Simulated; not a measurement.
# InSe: what the fields show

```yaml
crystal:
  lattice:
    - [3.97315, 0.00000, 0.00000]
    - [-1.98658, 3.44085, 0.00000]
    - [0.00000, 0.00000, 25.15006]
  atoms:
    - { symbol: In, position: [0.66667, 0.33333, 0.22193] }
    - { symbol: In, position: [0.33333, 0.66667, 0.55527] }
    - { symbol: In, position: [0.00000, 0.00000, 0.88860] }
    - { symbol: In, position: [0.00000, 0.00000, 0.00000] }
    - { symbol: In, position: [0.66667, 0.33333, 0.33333] }
    - { symbol: In, position: [0.33333, 0.66667, 0.66667] }
    - { symbol: Se, position: [0.00000, 0.00000, 0.17190] }
    - { symbol: Se, position: [0.66667, 0.33333, 0.50523] }
    - { symbol: Se, position: [0.33333, 0.66667, 0.83857] }
    - { symbol: Se, position: [0.33333, 0.66667, 0.05017] }
    - { symbol: Se, position: [0.00000, 0.00000, 0.38350] }
    - { symbol: Se, position: [0.66667, 0.33333, 0.71683] }
```

Space group R3m; not relaxed (largest force 0.6 eV/Å); computed pressure about 7 GPa in this cell.

The calculation used Kohn-Sham DFT of a periodic cell, BLYP, built-in PAW.

Core electrons are frozen (PAW), and the valence fields are smoothed inside the atomic spheres.

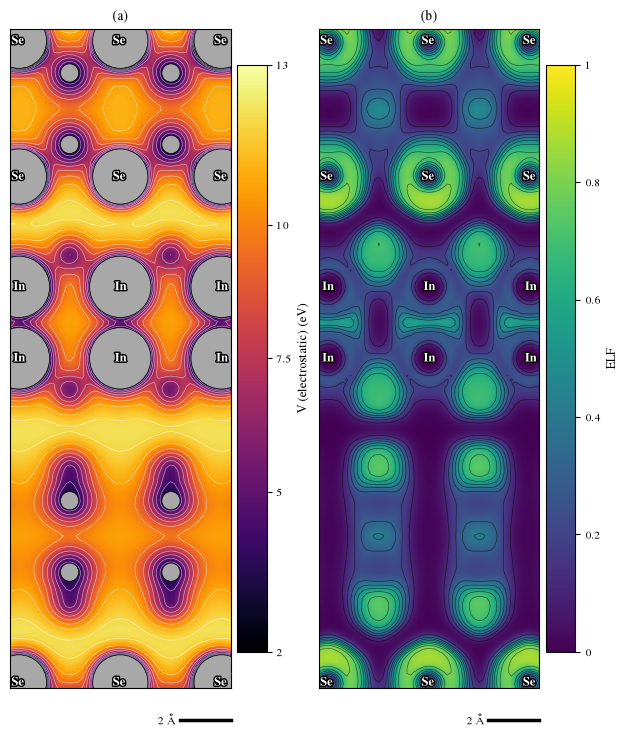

Figure 1. (a) electrostatic potential (local pseudopotential plus Hartree) felt by an electron; (b) ELF on the (100) plane of the conventional cell. Grey discs cover the atomic cores in the potential map.

> Describe what can be read from this map.

The plane passes through In and Se nuclei. In–In (2.80 Å): the ELF reaches about 0.55 near the midpoint. The ELF also peaks beside Se, away from the bonds: lone-pair regions. Outside the cores the potential energy rises away from the atoms and is highest about 2.1 Å from the nearest atoms; its zero is arbitrary.

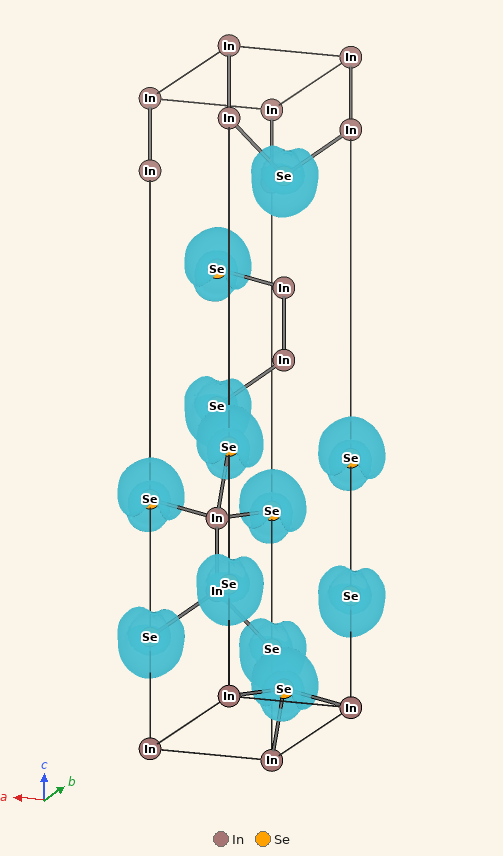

Figure 2. Isosurface of the electron localisation function at 0.75 (cyan), seen at an oblique angle. Core shells and regions of very low density are left out. Sticks mark near contacts.

> Describe the localisation domains.

At this value the surface marks out six regions wrapped around Se (the valence shell of each), counted in one cell of 12 atoms. Any copies at cell faces, edges or corners count once. Along the contacts the grid gives the following. In–Se (2.62 Å): the ELF is about 0.50 at the midpoint.

> Metal or insulator at this level of theory?

It is gapped, with a Kohn–Sham gap of 0.43 eV at the computed k-points, an upper bound to the gap of this method.

The BLYP single point behind this (4 atoms in its input) took 14 s (wall time) on 2 threads of Arm Neoverse V2, with a peak memory of 0.48 GiB. Launch command: `dft run input.yaml --threads 2 --pin off --max-ram 5120MiB --backend cpu --events-out ev --progress --plain --runs-dir out`. The host was shared with other jobs. The program was a development build.
